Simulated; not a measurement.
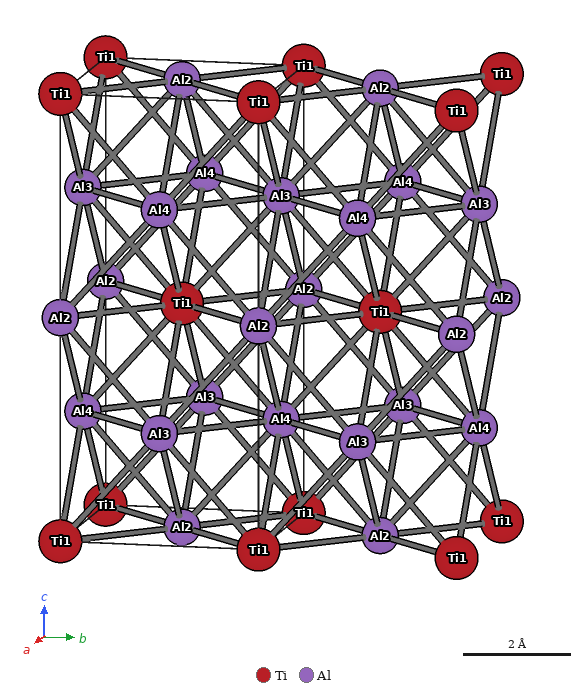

Reference structure: a symmetric starting cell of TiAl3. Style: ball-and-stick. Shown: the conventional cell (2 times the calculation's cell), repeated 1 × 2 × 1 with one cell outlined, slightly off an axis. Lengths and directions refer to the drawn axes.

Theory: DFT PBE, scalar-relativistic, plane waves, PAW. (plane-wave cutoff 420 eV; k-point mesh 16 × 16 × 16; occupations gaussian; smearing width 0.1 eV; no spin polarisation)

Change: The cell is strained by −2.2 % along c and +6.8 % across it (volume +11.5 %), the atoms keeping their fractional coordinates. No relaxation follows. The starting cell wasn't computed here and needn't be at equilibrium, so the pressure needn't be due to the change alone.

The input:
```yaml
crystal:
  lattice:
    - [-2.0407753657, 2.0407753657, 4.1858519809]
    - [2.0407753657, -2.0407753657, 4.1858519809]
    - [2.0407753657, 2.0407753657, -4.1858519809]
  atoms:
    - { symbol: Ti, position: [0.0, 0.0, 0.0] }
    - { symbol: Al, position: [0.5, 0.5, 0.0] }
    - { symbol: Al, position: [0.75, 0.25, 0.5] }
    - { symbol: Al, position: [0.25, 0.75, 0.5] }
basis:
  ecutwfc: 420
kpoints:
  mp_grid: { grid: [16, 16, 16] }
hamiltonian:
  xc: pbe
scf:
  occupations: { method: gaussian, width: 0.1 }
output:
  forces: true
  stress: true
  eigenvalues: true
```

Command:
```bash
dft run input.yaml --threads 1 --pin off --max-ram 1331MiB --backend cpu --events-out ev --progress --plain --runs-dir out
```

Q: Predict the response.

A: The pressure is −7.6 GPa (not all of it need come from the change, since the unchanged cell can be under pressure at this level too). The principal stresses (compression positive) are 0.2 GPa along c and −11.6 GPa across it. All forces vanish by symmetry. Among the bonded contacts that change: Al–Al 2.703 → 2.886 Å, Al–Ti 2.703 → 2.886 Å, Al–Al 2.869 → 2.923 Å, Al–Ti 2.869 → 2.923 Å. The space group stays I4/mmm (No. 139).

The changed structure in the same view:

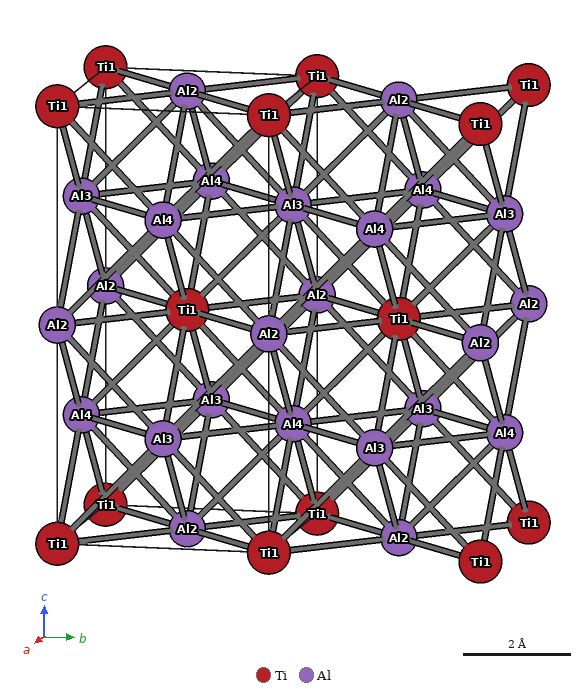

The PBE single point behind this (4 atoms in its input) needed 40 s (wall time) on one thread (processor not recorded). The program was a development build.
